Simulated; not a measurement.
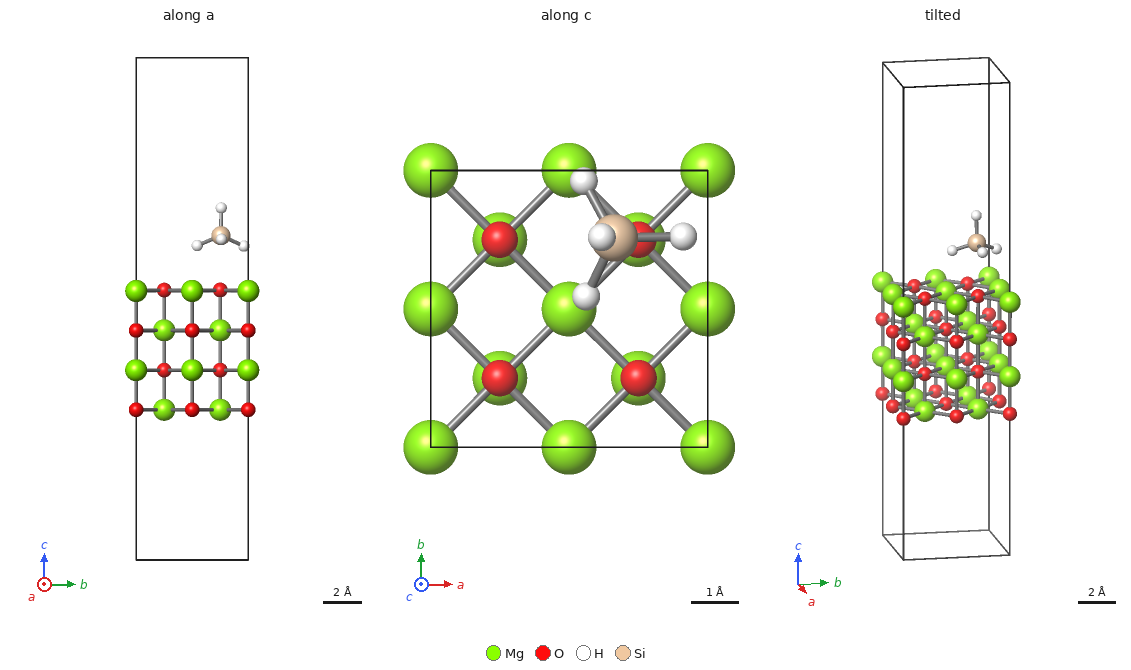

We look at a ball-and-stick model of the crystal along the a axis, along the c axis and slightly off an axis. Thin lines show the simulation cell, with boundary atoms drawn in all their periodic places. Finite groups of bonded atoms are drawn whole. Cell: a = 5.951 Å, b = 5.951 Å, c = 26.675 Å, α = 90.00°, β = 90.00°, γ = 90.00°.

Caption:

The compound is Mg₁₆SiH₄O₁₆. Counting shared atoms by their share gives 16 Mg, 1 Si, 4 H, 16 O, or 37 atoms. The neighbours of H is one Si at about 1.5 Å. Each Si atom is coordinated by four H in a tetrahedral arrangement at about 1.5 Å.

Provenance: a measured structure from the Crystallography Open Database, from which, or from its relaxed cell, a slab was cut and an adsorbate added. The atoms were relaxed in a fixed cell with DFT PBE+D3(BJ), scalar-relativistic, plane waves, PAW, but for 16 held in place.

Run time: the PBE+D3(BJ) relaxation behind this (37 atoms in its input) took 17 min of wall time on 4 threads of Intel Xeon at 2.5 GHz (Skylake/Cascade Lake), with a peak memory of 3.1 GiB. The host was shared with other jobs. The program was a development build.
